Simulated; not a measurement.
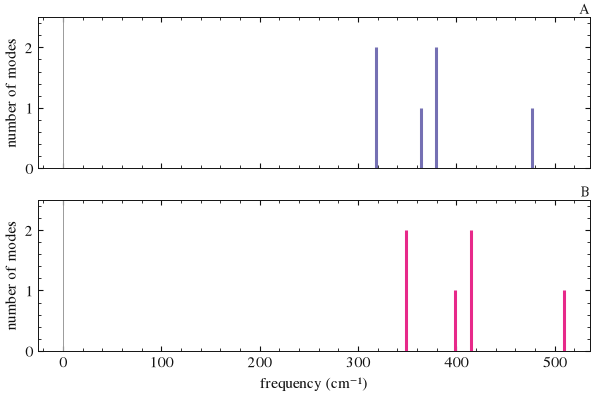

The figure compares two calculations of the zone-centre optical phonon frequencies (the three acoustic modes are left out). The first is for Si₂Mo, space group I4/mmm (No. 139).

Structure:
```
Si Mo
1.0
    -1.55522    1.55522    3.83394
     1.55522   -1.55522    3.83394
     1.55522    1.55522   -3.83394
Si Mo
2 1
Direct
  0.33403 0.33403 0.00000
  0.66597 0.66597 0.00000
  0.00000 0.00000 0.00000
```

Method: harmonic phonon frequencies at the zone centre with atoms at rest in the given cell, without the long-range term of polar modes, the three translations left out, imaginary frequencies are negative; plane waves with PAW datasets, Γ-centred k mesh. Level: PBEsol, no spin polarisation.

| setting | value |
| --- | --- |
| wave cutoff | 420 eV |
| k mesh | 18×18×18 |
| occupations | Fermi–Dirac |
| smearing width | 0.15 eV |
| pressure | 18 GPa |
| phonon method | linear response |

In the second, the cell is compressed by 5.1 % in volume, to 11.74 Å³/atom, with shape and atoms relaxed (pressure 35 GPa against 18). The second calculation uses k mesh 20×20×20.

> Which of A and B is the second calculation, and what did the change do?

B. The highest mode rises from 477.4 to 509.9 cm⁻¹ (+6.8 %) and the lowest optical mode rises from 318.2 to 348.3 cm⁻¹ (+9.5 %). The shift of the highest mode amounts to a Grüneisen parameter of 1.26.

For both, limits of the calculation: metal sensitive to the k mesh.

Timing: of two timed runs behind this (PBEsol phonon), the shorter took 3.2 min of wall time and the longer 4.4 min, on one thread of Arm Neoverse V2. Launch command: `dft run input.yaml --threads 1 --pin off --max-ram 3072MiB --backend cpu --events-out ev --progress --plain --runs-dir out`. The hosts were shared, and the program was a development build.
